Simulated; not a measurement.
# Cu: a failed or faulty run and its cure

System: Cu (Cmcm, 2 atoms in the cell).
Method of the first run: DFT, PBEsol, plane waves, PAW, no spin polarisation.

The structure derives from a Materials Project entry. Some settings of this run were made unusual or wrong on purpose. Text and figures count atoms from 1; the logs count them from 0 in places.

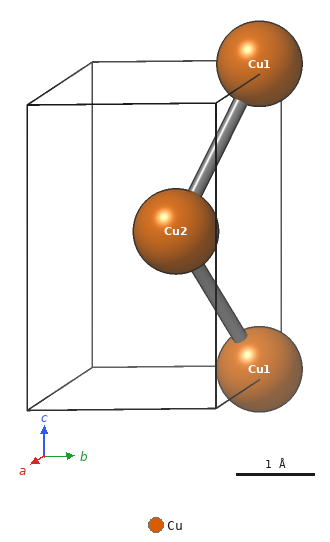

The input geometry (ball-and-stick view of the cell of the calculation, seen slightly off an axis; atoms are numbered from 1 in the order of the input). An atom can appear more than once, as a periodic image. Near neighbours in the periodic cell (some may lie outside the picture): Cu has 12 Cu at 2.45 to 2.72 Å.

## The input, the first run
```yaml
crystal:
  lattice:
    - [-1.4450917219, 1.4450917219, 1.3600072129]
    - [1.4450917219, -1.4450917219, 1.3600072129]
    - [2.8901834438, 2.8901834438, 0.0]
  atoms:
    - { symbol: Cu, position: [0.0856303339, -0.0856303339, 0.0] }
    - { symbol: Cu, position: [0.4143696661, 0.5856303339, 0.5] }
basis:
  ecutwfc: 420
  ecutrho_ratio: 2
kpoints:
  mp_grid: { grid: [26, 26, 14] }
hamiltonian:
  xc: pbesol
scf:
  occupations: { method: gaussian, width: 0.15 }
  max_iter: 100
output:
  forces: true
  eigenvalues: true
  stress: true
```

Launched with:
```bash
dft run input.yaml --threads 2 --pin off --max-ram 5120MiB --backend cpu --events-out ev --progress --plain --runs-dir out
```

Hardware: 2 threads of Intel Xeon @ 2.50GHz (Skylake/Cascade Lake), 189 GiB of memory available, shared host.

## Output, shortened to warnings, some set-up lines, iterations and results (the first run)
```
Warning: basis.ecutrho_ratio = 2 (ecutrho = 840 eV) is below the records' recommended 1680 eV
Basis set: ecut = 420 eV, 451 PW (Γ), exchange–correlation on 32×32×48 points (8 copies of the dense FFT grid, shifted against one another)
Symmetry: 8 space group operations
k-points: 1464 of 9464
Initial density: superposition of atomic densities (neutral atoms: chi_scale 0, normalization atom), corrected by the library's trained network
[...]
SCF iter   1: F=—  HF=-13177.498194 eV  |F-HF|=—  |Δ(HF+E_count)|=         —  Δρ=2.18e-2  dr2=5.55e-2  ethr=1.77e-3  ⟨swp⟩=4.9  Hψ=123217  notcnv=0
SCF iter   2: F=—  HF=-13177.486438 eV  |F-HF|=—  |Δ(HF+E_count)|=   1.18e-2  Δρ=5.33e-3  dr2=3.70e-3  ethr=1.46e-4  ⟨swp⟩=2.5  Hψ=61168  notcnv=0  defer=68
SCF iter   3: F=—  HF=-13177.485682 eV  |F-HF|=—  |Δ(HF+E_count)|=   7.55e-4  Δρ=1.43e-3  dr2=2.61e-4  ethr=9.73e-6  ⟨swp⟩=1.0  Hψ=33512  notcnv=0  defer=69
SCF iter   4: F=—  HF=-13177.485590 eV  |F-HF|=—  |Δ(HF+E_count)|=   9.26e-5  Δρ=7.51e-5  dr2=3.54e-7  ethr=6.87e-7  ⟨swp⟩=2.4  Hψ=47909  notcnv=0  defer=69
SCF iter   5: F=—  HF=-13177.485579 eV  |F-HF|=—  |Δ(HF+E_count)|=   1.04e-5  Δρ=8.41e-6  dr2=4.42e-9  ethr=9.32e-10  ⟨swp⟩=2.0  Hψ=59426  notcnv=0  defer=69
SCF iter   6: F=-13177.485579 eV  HF=-13177.485579 eV  |F-HF|=2.73e-11  |Δ(HF+E_count)|=   5.96e-9  Δρ=4.55e-7  dr2=3.82e-11  ethr=1.16e-11  ⟨swp⟩=2.4  Hψ=121321  notcnv=0
SCF 1 converged in 6 iterations: F = -13177.485579 eV  dr2 = 3.82e-11
SCF converged after 6 iterations
Free energy (F): -13177.485579 eV
Harris-Foulkes:  -13177.485579 eV  (|F-HF|=2.73e-11)
Internal energy: -13177.478990 eV  (E = F + TS)
E sigma→0 (E₀):  -13177.482285 eV
Entropy (-TS):   -0.006589 eV (-3.295 meV/atom)
Fermi energy:    17.423118 eV
--- Per-component energies (eV) ---
  E_band       = -694.448268
  E_kinetic    = 601.446195
  E_local      = -7973.403532  (includes V_loc(G=0)·N_el)
  E_nonlocal   = 782.461858
  E_hartree    = 3512.063376
  E_xc         = -178.785546
  E_vxc        = -231.757078  (∫ρ·V_xc dr)
  E_paw        = -3251.847988  (= ΣΔE_a)
  E_vpaw       = -897.302900  (= ΣTr[D̂ρ^β])
  E_aug_tail   = -0.019821  (compensation charges beyond the density's cutoff)
  E_ewald      = -6669.805936
  E_core_change = 0.412404  (= ΣΔE_core)
  E_smearing   = -0.006589  (= −TS)
  E_closure    = -0.000000  (closes the sum)
  Σ components = -13177.485579   (vs F -13177.485579, Δ=0.00e0)
--- Forces (eV/Å), atoms counted from 1 ---
  atom   1  Cu     0.22854240    -0.22854240     0.00000000
  atom   2  Cu    -0.22854240     0.22854240     0.00000000
  max |Σ_I F_I| component: 5.55e-17 eV/Å
--- Stress (GPa, compression-positive) ---
        6.287239      -2.417583       0.000000
       -2.417583       6.287239       0.000000
        0.000000       0.000000      -4.259939
  P = ⅓ Tr σ = 2.7715 GPa (27.715 kbar)
settings of this run that can trade accuracy for cost: basis.ecutrho_ratio < 4. Do not mix this run's numbers with those of runs without the same settings; the input reference describes each key
```

### What went wrong, and how is the input to be mended?

A setting was made wrong on purpose: a density cutoff below the usual four times the waves' (`basis.ecutrho_ratio`). The density grid cannot represent the products of the waves. The run converged all the same; its numbers are those of the faulty input and shouldn't be used. The program warns: the cutoff is below the recommended one.

A run of the same system that converges differs from this input as follows (lines with − go, lines with + come):
```diff
-  ecutrho_ratio: 2
-  max_iter: 100
```

## Output, shortened to warnings, some set-up lines, iterations and results (the second run)
```
Basis set: ecut = 420 eV, 451 PW (Γ), exchange–correlation on 36×36×60 points (8 copies of the dense FFT grid, shifted against one another)
Symmetry: 8 space group operations
k-points: 1464 of 9464
Initial density: superposition of atomic densities (neutral atoms: chi_scale 0, normalization atom), corrected by the library's trained network
[...]
SCF iter   1: F=—  HF=-13177.464216 eV  |F-HF|=—  |Δ(HF+E_count)|=         —  Δρ=2.20e-2  dr2=5.65e-2  ethr=1.77e-3  ⟨swp⟩=4.9  Hψ=123226  notcnv=0
SCF iter   2: F=—  HF=-13177.452250 eV  |F-HF|=—  |Δ(HF+E_count)|=   1.20e-2  Δρ=5.37e-3  dr2=3.76e-3  ethr=1.49e-4  ⟨swp⟩=2.5  Hψ=61173  notcnv=0  defer=82
SCF iter   3: F=—  HF=-13177.451478 eV  |F-HF|=—  |Δ(HF+E_count)|=   7.72e-4  Δρ=1.44e-3  dr2=2.64e-4  ethr=9.88e-6  ⟨swp⟩=1.0  Hψ=33515  notcnv=0  defer=83
SCF iter   4: F=—  HF=-13177.451381 eV  |F-HF|=—  |Δ(HF+E_count)|=   9.65e-5  Δρ=7.66e-5  dr2=3.66e-7  ethr=6.95e-7  ⟨swp⟩=2.4  Hψ=47867  notcnv=0  defer=83
SCF iter   5: F=—  HF=-13177.451386 eV  |F-HF|=—  |Δ(HF+E_count)|=   4.96e-6  Δρ=8.58e-6  dr2=4.68e-9  ethr=9.64e-10  ⟨swp⟩=2.0  Hψ=58751  notcnv=0  defer=83
SCF iter   6: F=-13177.451386 eV  HF=-13177.451386 eV  |F-HF|=2.73e-11  |Δ(HF+E_count)|=   6.01e-9  Δρ=4.77e-7  dr2=4.07e-11  ethr=1.23e-11  ⟨swp⟩=2.4  Hψ=120980  notcnv=0
SCF 1 converged in 6 iterations: F = -13177.451386 eV  dr2 = 4.07e-11
SCF converged after 6 iterations
Free energy (F): -13177.451386 eV
Harris-Foulkes:  -13177.451386 eV  (|F-HF|=2.73e-11)
Internal energy: -13177.444797 eV  (E = F + TS)
E sigma→0 (E₀):  -13177.448092 eV
Entropy (-TS):   -0.006589 eV (-3.294 meV/atom)
Fermi energy:    17.423620 eV
--- Per-component energies (eV) ---
  E_band       = -694.436824
  E_kinetic    = 601.446625
  E_local      = -7973.364428  (includes V_loc(G=0)·N_el)
  E_nonlocal   = 782.453893
  E_hartree    = 3512.046526
  E_xc         = -178.786911
  E_vxc        = -231.758800  (∫ρ·V_xc dr)
  E_paw        = -3251.847465  (= ΣΔE_a)
  E_vpaw       = -897.307995  (= ΣTr[D̂ρ^β])
  E_aug_tail   = 0.000495  (compensation charges beyond the density's cutoff)
  E_ewald      = -6669.805936
  E_core_change = 0.412404  (= ΣΔE_core)
  E_smearing   = -0.006589  (= −TS)
  E_closure    = -0.000000  (closes the sum)
  Σ components = -13177.451386   (vs F -13177.451386, Δ=0.00e0)
--- Forces (eV/Å), atoms counted from 1 ---
  atom   1  Cu     0.22238027    -0.22238027     0.00000000
  atom   2  Cu    -0.22238027     0.22238027     0.00000000
  max |Σ_I F_I| component: 2.78e-17 eV/Å
--- Stress (GPa, compression-positive) ---
        4.706945      -2.609664       0.000000
       -2.609664       4.706945       0.000000
        0.000000      -0.000000      -5.770372
  P = ⅓ Tr σ = 1.2145 GPa (12.145 kbar)
```

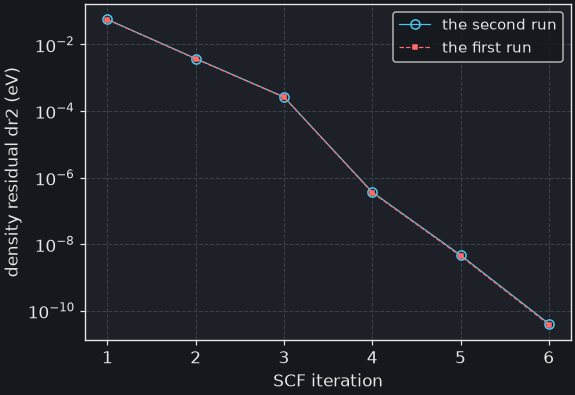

Convergence of the two runs: density residual dr2 against the SCF iteration. The second run takes 6 iterations in all, and the first run takes 6.

## The two runs side by side

| quantity | the first run | the second run |
| --- | --- | --- |
| outcome | converged | converged |
| free energy per atom (eV) | −6588.7428 | −6588.7257 |
| energy per atom, smearing taken to zero (eV) | −6588.7411 | −6588.7240 |
| gap on the mesh (eV) | 0.00 | 0.00 |
| pressure (GPa) | 2.77 | 1.21 |
| largest force (eV/Å) | 0.323 | 0.314 |
| SCF iterations | 6 | 6 |
| irreducible k-points | 1464 | 1464 |
| plane waves at Γ | 451 | 451 |
| wall time (shared host) | 55 s | 35 s |

The free energy of the second run is 17.1 meV per atom higher, which comes mainly from the change of cutoff or grids; a solver setting shouldn't move a converged energy. The pressure goes from 2.77 to 1.21 GPa. The number of SCF iterations is the same. On the same kind of shared host the second run took about 0.64 times as long.
